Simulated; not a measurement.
## Energy of Al₃Ru₂ along a strain of the cell

System: Al₃Ru₂ (C2/m, 5 atoms in the cell).
Method: DFT PBEsol, scalar-relativistic, plane waves, PAW, PAW set soft_1, no spin polarisation.

The 5 runs differ only in the geometry, by a strain of the cell at fixed fractional positions. Against run 3, the strain is εxx = η and εyy = η. The structure derives from a Materials Project entry.

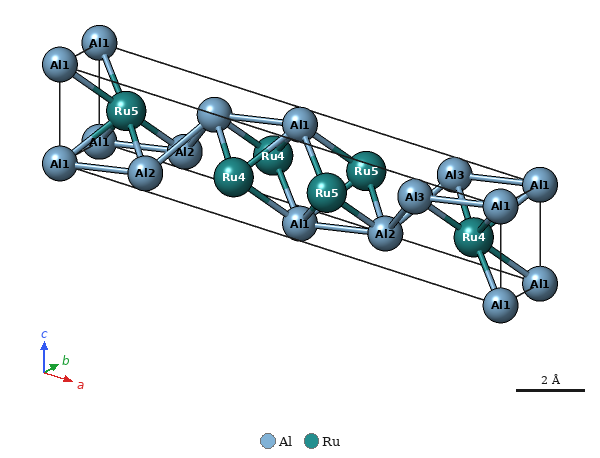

Figure 1. The structure of run 3 (ball-and-stick view of the cell 2 times as large as that of the calculation, set on its symmetry axes, seen slightly off an axis; atoms are numbered from 1 in the order of the input). An atom can appear more than once, as a periodic image.

## Input of run 3
```yaml
crystal:
  lattice:
    - [-1.5161819061, 1.5161819061, 7.1252996315]
    - [1.5161819061, -1.5161819061, 7.1252996315]
    - [1.5161819061, 1.5161819061, -7.1252996315]
  atoms:
    - { symbol: Al, position: [0.0, 0.0, 0.0] }
    - { symbol: Al, position: [0.8062541834, 0.8222325492, 0.0159783658] }
    - { symbol: Al, position: [0.1937458166, 0.1777674508, -0.0159783658] }
    - { symbol: Ru, position: [0.605660792, 0.5731218204, -0.0325389716] }
    - { symbol: Ru, position: [0.394339208, 0.4268781796, 0.0325389716] }
basis:
  ecutwfc: 420
kpoints:
  mp_grid: { grid: [18, 18, 18] }
hamiltonian:
  xc: pbesol
  pseudopotentials: { kind: paw, paw: { folder: soft_1 } }
scf:
  occupations: { method: gaussian, width: 0.15 }
output:
  forces: true
  stress: true
  eigenvalues: true
```

Command:
```bash
dft run input.yaml --threads 4 --pin off --max-ram 8192MiB --backend cpu --events-out ev --progress --plain --runs-dir out
```

Run 4 differs from it as follows:
```diff
-    - [-1.5161819061, 1.5161819061, 7.1252996315]
-    - [1.5161819061, -1.5161819061, 7.1252996315]
-    - [1.5161819061, 1.5161819061, -7.1252996315]
+    - [-1.5570559699, 1.5570559699, 7.1252996315]
+    - [1.5570559699, -1.5570559699, 7.1252996315]
+    - [1.5570559699, 1.5570559699, -7.1252996315]
```

## Results, with one run withheld

| run | strain parameter η (%) | free energy per atom, from the lowest run given (meV) | pressure (GPa) |
| --- | --- | --- | --- |
| 1 | −2.7060 | 65.91 | 20.18 |
| 2 | −1.3581 | 24.35 | 12.76 |
| 3 | 0.0000 | 0.00 | 6.20 |
| 4 | 2.6959 | ? | ? |
| 5 | 4.0539 | 15.77 | −8.77 |

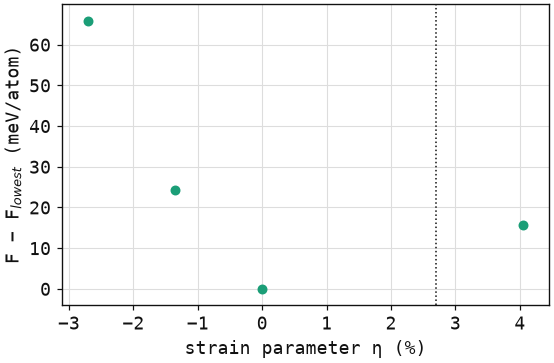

Figure 2. Free energy per atom of the runs given; the dotted line marks run 4.

Fit the runs given and predict run 4.

A quadratic polynomial in the coordinate, fitted to the 4 runs given, misses them by at most 0.67 meV per atom. With x = η + 0.0026, it reads F = −0.41263 − 13.062 x + 4.2062 x² (meV per atom). At run 4 it gives −5.03 meV per atom, and the run itself gives −2.78. The fit has its minimum at η = 1.5501 %.

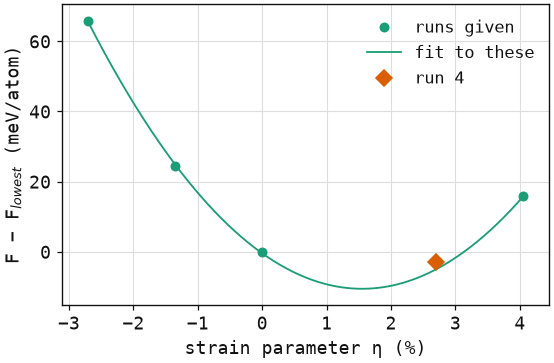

Figure 3. The fit and the withheld run.

## Output, shortened to warnings, some set-up lines, iterations and results (run 4)
```
Warning: [file] the record states the generating functional pbe (its physics header spells it `PBE`), which answers neither for hamiltonian.xc's functional nor for the pbesol family's — results may be inconsistent (PPs are generated against a specific XC)
Warning: [file] the record states the generating functional pbe (its physics header spells it `PBE`), which answers neither for hamiltonian.xc's functional nor for the pbesol family's — results may be inconsistent (PPs are generated against a specific XC)
Basis set: ecut = 420 eV, 1363 PW (Γ), FFT grids on a1+a3, a2+a3, a3, exchange–correlation on 48×48×100 points (8 copies of the dense FFT grid, shifted against one another)
Symmetry: 4 space group operations
k-points: 1550 of 5832
Initial density: superposition of atomic densities (chi_scale 0.1, normalization cell, long waves kept (reshape's long-wave potential 0.09 eV rms))
[...]
SCF iter   1: F=—  HF=-13212.767230 eV  |F-HF|=—  |Δ(HF+E_count)|=         —  Δρ=1.21e-1  dr2=1.56e1  ethr=3.10e-3  ⟨swp⟩=6.2  Hψ=181138  notcnv=0
SCF iter   2: F=—  HF=-13210.554869 eV  |F-HF|=—  |Δ(HF+E_count)|=    2.21e0  Δρ=5.36e-2  dr2=3.08e0  ethr=3.10e-3  ⟨swp⟩=2.4  Hψ=85421  notcnv=0  defer=1596
SCF iter   3: F=—  HF=-13210.012115 eV  |F-HF|=—  |Δ(HF+E_count)|=   5.43e-1  Δρ=8.25e-3  dr2=6.05e-2  ethr=3.10e-3  ⟨swp⟩=2.2  Hψ=62484  notcnv=0  defer=1596
SCF iter   4: F=—  HF=-13209.999191 eV  |F-HF|=—  |Δ(HF+E_count)|=   1.29e-2  Δρ=1.52e-3  dr2=2.81e-3  ethr=1.47e-4  ⟨swp⟩=1.1  Hψ=54719  notcnv=0  defer=1590
SCF iter   5: F=—  HF=-13209.998333 eV  |F-HF|=—  |Δ(HF+E_count)|=   8.58e-4  Δρ=3.95e-4  dr2=1.52e-4  ethr=6.85e-6  ⟨swp⟩=2.2  Hψ=57170  notcnv=0  defer=1590
SCF iter   6: F=—  HF=-13209.998277 eV  |F-HF|=—  |Δ(HF+E_count)|=   5.68e-5  Δρ=8.37e-5  dr2=6.69e-6  ethr=3.71e-7  ⟨swp⟩=2.0  Hψ=55739  notcnv=0  defer=1590
SCF iter   7: F=—  HF=-13209.998253 eV  |F-HF|=—  |Δ(HF+E_count)|=   2.35e-5  Δρ=2.31e-5  dr2=4.14e-7  ethr=1.63e-8  ⟨swp⟩=2.2  Hψ=60479  notcnv=0  defer=1590
SCF iter   8: F=-13209.998253 eV  HF=-13209.998253 eV  |F-HF|=1.65e-8  |Δ(HF+E_count)|=   1.35e-7  Δρ=4.04e-6  dr2=1.91e-8  ethr=2.44e-10  ⟨swp⟩=9.7  Hψ=180904  notcnv=0
SCF 1 converged in 8 iterations: F = -13209.998253 eV  dr2 = 1.91e-8
SCF converged after 8 iterations
Free energy (F): -13209.998253 eV
Harris-Foulkes:  -13209.998253 eV  (|F-HF|=1.65e-8)
Internal energy: -13209.983668 eV  (E = F + TS)
E sigma→0 (E₀):  -13209.990960 eV
Entropy (-TS):   -0.014585 eV (-2.917 meV/atom)
Fermi energy:    14.183649 eV
--- Per-component energies (eV) ---
  E_band       = -286.231788
  E_kinetic    = 998.804369
  E_local      = -4146.925953  (includes V_loc(G=0)·N_el)
  E_nonlocal   = 864.272960
  E_hartree    = 1554.435753
  E_xc         = -454.217087
  E_vxc        = -522.018596  (∫ρ·V_xc dr)
  E_paw        = -8253.811096  (= ΣΔE_a)
  E_vpaw       = -589.246694  (= ΣTr[D̂ρ^β])
  E_aug_tail   = 0.001288  (compensation charges beyond the density's cutoff)
  E_ewald      = -3773.107913
  E_core_change = 0.564011  (= ΣΔE_core)
  E_smearing   = -0.014585  (= −TS)
  E_closure    = 0.000000  (closes the sum)
  Σ components = -13209.998253   (vs F -13209.998253, Δ=0.00e0)
--- Forces (eV/Å), atoms counted from 1 ---
  atom   1  Al     0.00000000     0.00000000     0.00000000
  atom   2  Al    -0.11535811     0.00000000     0.05821160
  atom   3  Al     0.11535811     0.00000000    -0.05821160
  atom   4  Ru     0.71412444     0.00000000     0.09353062
  atom   5  Ru    -0.71412444     0.00000000    -0.09353062
  max |Σ_I F_I| component: 0.00e0 eV/Å
--- Stress (GPa, compression-positive) ---
       -5.705498       0.000000      -2.450878
        0.000000      -5.112349       0.000000
       -2.450878       0.000000      -2.494156
  P = ⅓ Tr σ = -4.4373 GPa (-44.373 kbar)
```

The program warns: the PAW datasets were made with another functional.

Time and hardware: 5 timed runs behind this (PBEsol single point; inputs of 5 atoms) took 55 to 68 s of wall time each (median 61 s), on 4 threads of Arm Neoverse N1. The hosts were shared with other jobs. The program was a development build.
